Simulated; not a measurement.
System: Rb.

Input file:

```
crystal:
  lattice:
    - [5.0548034857, 0.0, 0.0]
    - [-2.5274017428, 4.3775882297, 0.0]
    - [0.0, 0.0, 8.2192097964]
  atoms:
    - { symbol: Rb, position: [0.3333333333, 0.6666666667, 0.25] }
    - { symbol: Rb, position: [0.6666666667, 0.3333333333, 0.75] }
basis:
  ecutwfc: 420
kpoints:
  mp_grid: { grid: [12, 12, 6] }
hamiltonian:
  xc: pbe
scf:
  occupations: { method: gaussian, width: 0.1 }
output:
  forces: true
  stress: true
  eigenvalues: true
  write_density: true
  write_potential: true
  elf: true
  volumetric_format: npy
relax:
  adjacent_minimum: "off"
  f_tol: 0.01
  max_steps: 60
  cell: { stress_tol: 0.1 }
```

Command:

```sh
dft run input.yaml --threads 1 --pin off --max-ram 2560MiB --backend cpu --events-out ev --progress --plain --runs-dir out
```

Below, planes, directions and counts refer to the conventional cell (a = 5.05 Å, b = 5.05 Å, c = 8.22 Å, α = 90.00°, β = 90.00°, γ = 120.00°).

The fields are those of the relaxed geometry.

Space group P6₃/mmc; a cell that goes back to a database of computed crystals (as listed there, or changed since), not necessarily the ambient phase.

All numbers below come from an electronic-structure code, DFT PBE, scalar-relativistic, plane waves, PAW.

Predict the valence pseudo-density and electron localisation function between the atoms.

Answer. Rb–Rb (5.05 Å): ρ is about 0.01 e/Å³ halfway; the ELF is about 0.20 at the midpoint: no localised pair shows between them.

Does the calculation give a band gap?

Answer. It is gapless in this calculation (a metal or semimetal).

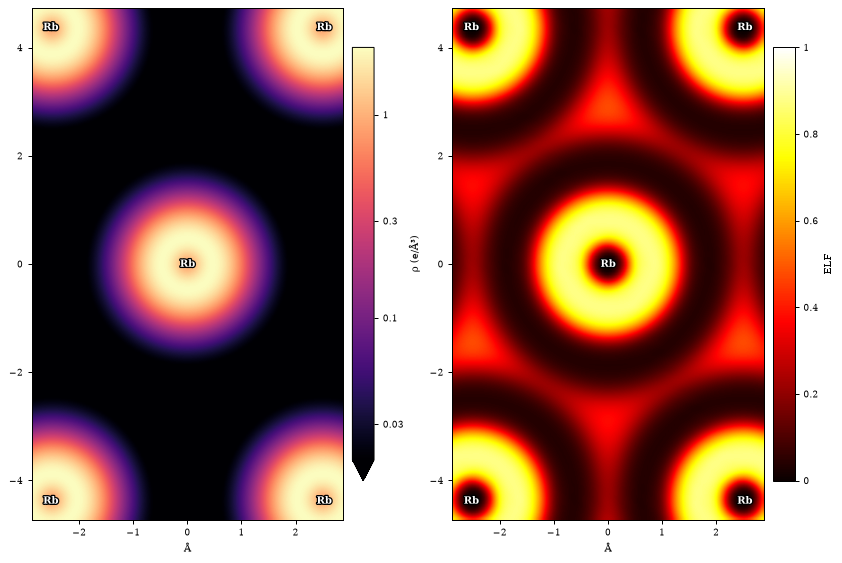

Computed valence pseudo-density and electron localisation function on the (001) plane of the conventional cell, in this order. 

In a PAW calculation such maps are meaningful between the atoms, not at the nuclei.

The PBE cell relaxation behind this (2 atoms in its input) took 10 s of wall time on one thread of Intel Xeon 6975P-C (Granite Rapids), with a peak memory of 0.55 GiB. The host was shared with other jobs. The program was a development build.
